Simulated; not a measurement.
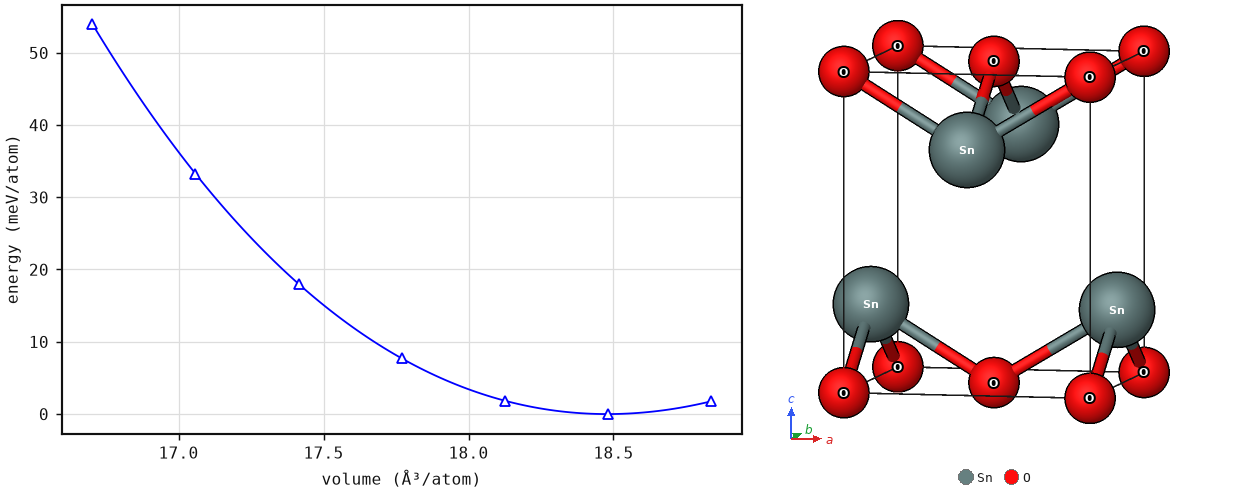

The figure shows the energy against volume for SnO, space group P4/nmm (No. 129). The conventional cell is drawn beside the plot.

Starting cell:
```xyz
4
Lattice="3.8137 0.0000 0.0000 0.0000 3.8137 0.0000 0.0000 0.0000 4.8869" Properties=species:S:1:pos:R:3 pbc="T T T"
Sn    1.9068    0.0000    3.7367
Sn    0.0000    1.9068    1.1503
O     0.0000    0.0000    0.0000
O     1.9068    1.9068    0.0000
```

How it was computed, with an electronic-structure code: plane-wave DFT, no spin polarisation; energies at scaled volumes of the given cell, shape and fractions fixed, counted from the fit's minimum, third-order Birch-Murnaghan fit. Level: PBE.

k mesh 7×7×6; occupations Fermi–Dirac; smearing width 0.05 eV; potentials NC; wave cutoff 1240 eV; density cutoff 4960 eV.

From this curve and the settings, what does the calculation give for the pressure at the same points?

The pressure falls from 10.65 GPa at volume 16.70 Å³/atom to −1.55 GPa at 18.84 Å³/atom, and changes sign near 18.48 Å³/atom.

```json
{"volume (Å³/atom)": "16.70", "pressure (GPa)": "10.65"}
{"volume (Å³/atom)": "17.06", "pressure (GPa)": "8.06"}
{"volume (Å³/atom)": "17.41", "pressure (GPa)": "5.72"}
{"volume (Å³/atom)": "17.77", "pressure (GPa)": "3.61"}
{"volume (Å³/atom)": "18.12", "pressure (GPa)": "1.71"}
{"volume (Å³/atom)": "18.48", "pressure (GPa)": "-0.01"}
{"volume (Å³/atom)": "18.84", "pressure (GPa)": "-1.55"}
```

Caveats: the atomic fractions, and in a volume scan the shape, are frozen while scaling, which makes layered, chain and framework solids too stiff.

The PBE equation of state behind this (4 atoms in its input) took 3.8 min on 2 threads of Intel Xeon at 2.5 GHz (Skylake/Cascade Lake). The host was shared, and the program was a development build.
